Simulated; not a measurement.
# Two runs on Hf2S

System: Hf2S (P6₃/mmc, 6 atoms in the cell).
Method of run 1: DFT PBEsol, scalar-relativistic, plane waves, PAW, no spin polarisation.

The structure derives from a Materials Project entry. Text and figures count atoms from 1; the logs count them from 0 in places.

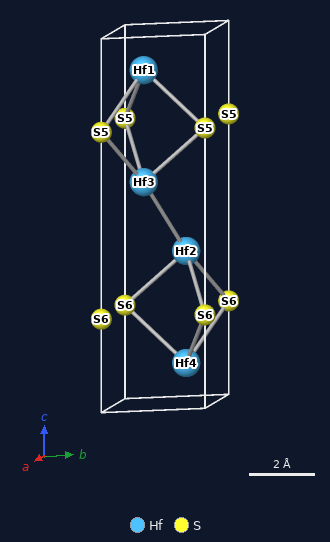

Fig. 1: The structure (ball-and-stick view of the cell of the calculation, seen slightly off an axis; atoms are numbered from 1 in the order of the input). An atom can appear more than once, as a periodic image. Near neighbours in the periodic cell (some may lie outside the picture): Hf has 3 Hf at 3.05 Å and 3 S at 2.62 Å; S has 6 Hf at 2.62 Å.

## Input, run 1
```yaml
crystal:
  lattice:
    - [3.3742737662, 0.0, 0.0]
    - [-1.6871368831, 2.9222068008, 0.0]
    - [0.0, 0.0, 11.71740703]
  atoms:
    - { symbol: Hf, position: [0.66666667, 0.33333333, 0.89981164] }
    - { symbol: Hf, position: [0.33333333, 0.66666667, 0.39981164] }
    - { symbol: Hf, position: [0.66666667, 0.33333333, 0.60018836] }
    - { symbol: Hf, position: [0.33333333, 0.66666667, 0.10018836] }
    - { symbol: S, position: [0.0, 0.0, 0.75] }
    - { symbol: S, position: [0.0, 0.0, 0.25] }
basis:
  ecutwfc: 420
kpoints:
  mp_grid: { grid: [6, 6, 2] }
hamiltonian:
  xc: pbesol
scf:
  occupations: { method: gaussian, width: 0.1 }
output:
  forces: true
  stress: true
  eigenvalues: true
```

Command:
```bash
dft run input.yaml --threads 1 --pin off --max-ram 2560MiB --backend cpu --events-out ev --progress --plain --runs-dir out
```

Hardware: 1 thread of Intel Xeon @ 2.50GHz (Skylake/Cascade Lake), 189 GiB of memory available, shared host.

## Output, shortened to warnings, some set-up lines, iterations and results (run 1)
```
Basis set: ecut = 420 eV, 2271 PW (Γ), exchange–correlation on 48×48×160 points (8 copies of the dense FFT grid, shifted against one another)
Symmetry: 24 space group operations
k-points: 14 of 72
Initial density: superposition of atomic densities (neutral atoms: chi_scale 0, normalization atom), corrected by the library's trained network
[...]
SCF iter   1: F=—  HF=-64168.536630 eV  |F-HF|=—  |Δ(HF+E_count)|=         —  Δρ=5.27e-3  dr2=5.49e-2  ethr=1.77e-3  ⟨swp⟩=5.0  Hψ=3147  notcnv=0  defer=2
SCF iter   2: F=—  HF=-64168.532925 eV  |F-HF|=—  |Δ(HF+E_count)|=   3.71e-3  Δρ=3.37e-3  dr2=2.58e-2  ethr=4.74e-5  ⟨swp⟩=1.4  Hψ=1140  notcnv=0  defer=3
SCF iter   3: F=—  HF=-64168.528239 eV  |F-HF|=—  |Δ(HF+E_count)|=   4.69e-3  Δρ=7.29e-4  dr2=1.38e-3  ethr=2.23e-5  ⟨swp⟩=2.0  Hψ=1339  notcnv=0  defer=3
SCF iter   4: F=—  HF=-64168.527941 eV  |F-HF|=—  |Δ(HF+E_count)|=   2.98e-4  Δρ=4.40e-4  dr2=4.22e-4  ethr=1.19e-6  ⟨swp⟩=2.0  Hψ=1471  notcnv=0  defer=3
SCF iter   5: F=—  HF=-64168.527753 eV  |F-HF|=—  |Δ(HF+E_count)|=   1.88e-4  Δρ=1.97e-4  dr2=4.62e-5  ethr=3.64e-7  ⟨swp⟩=2.0  Hψ=1498  notcnv=0  defer=3
SCF iter   6: F=—  HF=-64168.527794 eV  |F-HF|=—  |Δ(HF+E_count)|=   4.07e-5  Δρ=6.11e-5  dr2=7.78e-6  ethr=3.98e-8  ⟨swp⟩=2.0  Hψ=957  notcnv=0  defer=3
SCF iter   7: F=—  HF=-64168.527793 eV  |F-HF|=—  |Δ(HF+E_count)|=   8.31e-7  Δρ=1.31e-5  dr2=3.08e-7  ethr=6.71e-9  ⟨swp⟩=2.0  Hψ=1489  notcnv=0  defer=3
SCF iter   8: F=-64168.527793 eV  HF=-64168.527793 eV  |F-HF|=9.34e-9  |Δ(HF+E_count)|=   1.41e-8  Δρ=2.82e-6  dr2=1.55e-8  ethr=8.62e-11  ⟨swp⟩=8.6  Hψ=4374  notcnv=0
SCF 1 converged in 8 iterations: F = -64168.527793 eV  dr2 = 1.55e-8
SCF converged after 8 iterations
Free energy (F): -64168.527793 eV
Harris-Foulkes:  -64168.527793 eV  (|F-HF|=9.34e-9)
Internal energy: -64168.513706 eV  (E = F + TS)
E sigma→0 (E₀):  -64168.520749 eV
Entropy (-TS):   -0.014087 eV (-2.348 meV/atom)
Fermi energy:    18.256693 eV
--- Per-component energies (eV) ---
  E_band       = 64.708383
  E_kinetic    = 1911.770556
  E_local      = -22284.433536  (includes V_loc(G=0)·N_el)
  E_nonlocal   = -4898.884626
  E_hartree    = 10452.881514
  E_xc         = -1385.168366
  E_vxc        = -1241.579077  (∫ρ·V_xc dr)
  E_paw        = -28395.587120  (= ΣΔE_a)
  E_vpaw       = 5672.080507  (= ΣTr[D̂ρ^β])
  E_aug_tail   = -0.000002  (compensation charges beyond the density's cutoff)
  E_ewald      = -19574.220391
  E_core_change = 5.128265  (= ΣΔE_core)
  E_smearing   = -0.014087  (= −TS)
  E_closure    = 0.000000  (closes the sum)
  Σ components = -64168.527793   (vs F -64168.527793, Δ=0.00e0)
--- Forces (eV/Å), atoms counted from 1 ---
  atom   1  Hf    -0.00000000    -0.00000000    -0.24160295
  atom   2  Hf     0.00000000     0.00000000    -0.24160295
  atom   3  Hf    -0.00000000    -0.00000000     0.24160295
  atom   4  Hf     0.00000000     0.00000000     0.24160295
  atom   5  S      0.00000000     0.00000000     0.00000000
  atom   6  S     -0.00000000    -0.00000000     0.00000000
  max |Σ_I F_I| component: 4.16e-17 eV/Å
--- Stress (GPa, compression-positive) ---
       -2.856699       0.000000       0.000000
       -0.000000      -2.856699      -0.000000
       -0.000000      -0.000000      -3.010265
  P = ⅓ Tr σ = -2.9079 GPa (-29.079 kbar)
```

The input of run 2 differs as follows (lines with − go, lines with + come):
```diff
-    - [3.3742737662, 0.0, 0.0]
-    - [-1.6871368831, 2.9222068008, 0.0]
-    - [0.0, 0.0, 11.71740703]
+    - [3.3465310227, 0.0, 0.0]
+    - [-1.6732655113, 2.8981808802, 0.0]
+    - [0.0, 0.0, 11.664235853]
-    - { symbol: Hf, position: [0.66666667, 0.33333333, 0.89981164] }
-    - { symbol: Hf, position: [0.33333333, 0.66666667, 0.39981164] }
-    - { symbol: Hf, position: [0.66666667, 0.33333333, 0.60018836] }
-    - { symbol: Hf, position: [0.33333333, 0.66666667, 0.10018836] }
+    - { symbol: Hf, position: [0.6666666667, 0.3333333333, 0.8986176343] }
+    - { symbol: Hf, position: [0.3333333333, 0.6666666667, 0.3986176343] }
+    - { symbol: Hf, position: [0.6666666667, 0.3333333333, 0.6013823657] }
+    - { symbol: Hf, position: [0.3333333333, 0.6666666667, 0.1013823657] }
-  mp_grid: { grid: [6, 6, 2] }
+  mp_grid: { grid: [12, 12, 3] }
+  write_density: true
+  write_potential: true
+  elf: true
+  volumetric_format: npy
```

Predict how the results change.

With the same functional and potentials, run 2 lies 1.6 meV per atom lower (other lines of the input change too). The pressure goes from −2.91 to 0.00 GPa. The largest force goes from 0.242 to 0.006 eV/Å. The volume per atom goes from 19.26 to 18.85 Å³. The number of SCF iterations is the same. The irreducible k-points go from 14 to 38. The plane waves at Γ go from 2271 to 2259. On the same kind of shared host run 2 took about 3.2 times as long.

## Output, shortened to warnings, some set-up lines, iterations and results (run 2)
```
Basis set: ecut = 420 eV, 2259 PW (Γ), exchange–correlation on 48×48×160 points (8 copies of the dense FFT grid, shifted against one another)
Symmetry: 24 space group operations
k-points: 38 of 432
Initial density: superposition of atomic densities (neutral atoms: chi_scale 0, normalization atom), corrected by the library's trained network
[...]
SCF iter   1: F=—  HF=-64168.544645 eV  |F-HF|=—  |Δ(HF+E_count)|=         —  Δρ=5.09e-3  dr2=4.71e-2  ethr=1.77e-3  ⟨swp⟩=5.1  Hψ=8606  notcnv=0  defer=6
SCF iter   2: F=—  HF=-64168.541617 eV  |F-HF|=—  |Δ(HF+E_count)|=   3.03e-3  Δρ=3.25e-3  dr2=2.21e-2  ethr=4.06e-5  ⟨swp⟩=1.6  Hψ=3119  notcnv=0  defer=13
SCF iter   3: F=—  HF=-64168.537884 eV  |F-HF|=—  |Δ(HF+E_count)|=   3.73e-3  Δρ=7.04e-4  dr2=1.17e-3  ethr=1.91e-5  ⟨swp⟩=2.0  Hψ=3762  notcnv=0  defer=13
SCF iter   4: F=—  HF=-64168.537484 eV  |F-HF|=—  |Δ(HF+E_count)|=   3.99e-4  Δρ=4.84e-4  dr2=4.34e-4  ethr=1.01e-6  ⟨swp⟩=2.1  Hψ=4020  notcnv=0  defer=13
SCF iter   5: F=—  HF=-64168.537382 eV  |F-HF|=—  |Δ(HF+E_count)|=   1.02e-4  Δρ=1.70e-4  dr2=3.45e-5  ethr=3.74e-7  ⟨swp⟩=2.0  Hψ=4038  notcnv=0  defer=13
SCF iter   6: F=—  HF=-64168.537415 eV  |F-HF|=—  |Δ(HF+E_count)|=   3.33e-5  Δρ=5.44e-5  dr2=5.32e-6  ethr=2.98e-8  ⟨swp⟩=2.0  Hψ=2666  notcnv=0  defer=13
SCF iter   7: F=—  HF=-64168.537415 eV  |F-HF|=—  |Δ(HF+E_count)|=   4.41e-7  Δρ=1.10e-5  dr2=1.98e-7  ethr=4.59e-9  ⟨swp⟩=2.0  Hψ=4069  notcnv=0  defer=13
SCF iter   8: F=-64168.537415 eV  HF=-64168.537415 eV  |F-HF|=5.89e-9  |Δ(HF+E_count)|=   1.21e-8  Δρ=2.37e-6  dr2=1.05e-8  ethr=8.62e-11  ⟨swp⟩=12.9  Hψ=19191  notcnv=0
SCF 1 converged in 8 iterations: F = -64168.537415 eV  dr2 = 1.05e-8
SCF converged after 8 iterations
Free energy (F): -64168.537415 eV
Harris-Foulkes:  -64168.537415 eV  (|F-HF|=5.89e-9)
Internal energy: -64168.522251 eV  (E = F + TS)
E sigma→0 (E₀):  -64168.529833 eV
Entropy (-TS):   -0.015163 eV (-2.527 meV/atom)
Fermi energy:    18.735574 eV
--- Per-component energies (eV) ---
  E_band       = 118.399883
  E_kinetic    = 1916.231861
  E_local      = -22001.263096  (includes V_loc(G=0)·N_el)
  E_nonlocal   = -4898.426796
  E_hartree    = 10337.746604
  E_xc         = -1386.867851
  E_vxc        = -1243.809040  (∫ρ·V_xc dr)
  E_paw        = -28396.502697  (= ΣΔE_a)
  E_vpaw       = 5670.176713  (= ΣTr[D̂ρ^β])
  E_aug_tail   = -0.000002  (compensation charges beyond the density's cutoff)
  E_ewald      = -19744.568539
  E_core_change = 5.128265  (= ΣΔE_core)
  E_smearing   = -0.015163  (= −TS)
  E_closure    = 0.000000  (closes the sum)
  Σ components = -64168.537415   (vs F -64168.537415, Δ=0.00e0)
--- Forces (eV/Å), atoms counted from 1 ---
  atom   1  Hf     0.00000000    -0.00000000    -0.00572636
  atom   2  Hf    -0.00000000     0.00000000    -0.00572636
  atom   3  Hf     0.00000000    -0.00000000     0.00572636
  atom   4  Hf     0.00000000     0.00000000     0.00572636
  atom   5  S     -0.00000000     0.00000000     0.00000000
  atom   6  S     -0.00000000    -0.00000000     0.00000000
  max |Σ_I F_I| component: 7.05e-17 eV/Å
--- Stress (GPa, compression-positive) ---
        0.006908      -0.000000       0.000000
       -0.000000       0.006908      -0.000000
        0.000000      -0.000000      -0.019336
  P = ⅓ Tr σ = -0.0018 GPa (-0.018 kbar)
```

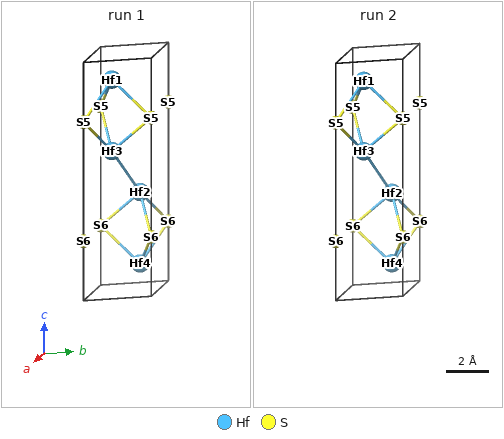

Fig. 2: The two input geometries at one scale (ball-and-stick view of the cell of the calculation, seen slightly off an axis). The largest moves relative to the cell, 0.014 Å, are those of Hf1, Hf2, Hf3 and Hf4. S stays in place. The volume changes by −2.1 %, with a = b 3.374 → 3.347 Å (−0.8 %), c 11.717 → 11.664 Å (−0.5 %). Among the contacts that change: Hf1–S5 2.622 → 2.596 Å.

## The two runs side by side

| quantity | run 1 | run 2 |
| --- | --- | --- |
| outcome | converged | converged |
| free energy per atom (eV) | −10694.7546 | −10694.7562 |
| energy per atom, smearing taken to zero (eV) | −10694.7535 | −10694.7550 |
| gap on the mesh (eV) | 0.00 | 0.00 |
| pressure (GPa) | −2.91 | 0.00 |
| volume per atom (Å³) | 19.26 | 18.85 |
| largest force (eV/Å) | 0.242 | 0.006 |
| SCF iterations | 8 | 8 |
| irreducible k-points | 14 | 38 |
| plane waves at Γ | 2271 | 2259 |
| wall time (shared host) | 14 s | 43 s |

For both runs: Spin–orbit coupling is left out, which matters for Hf.
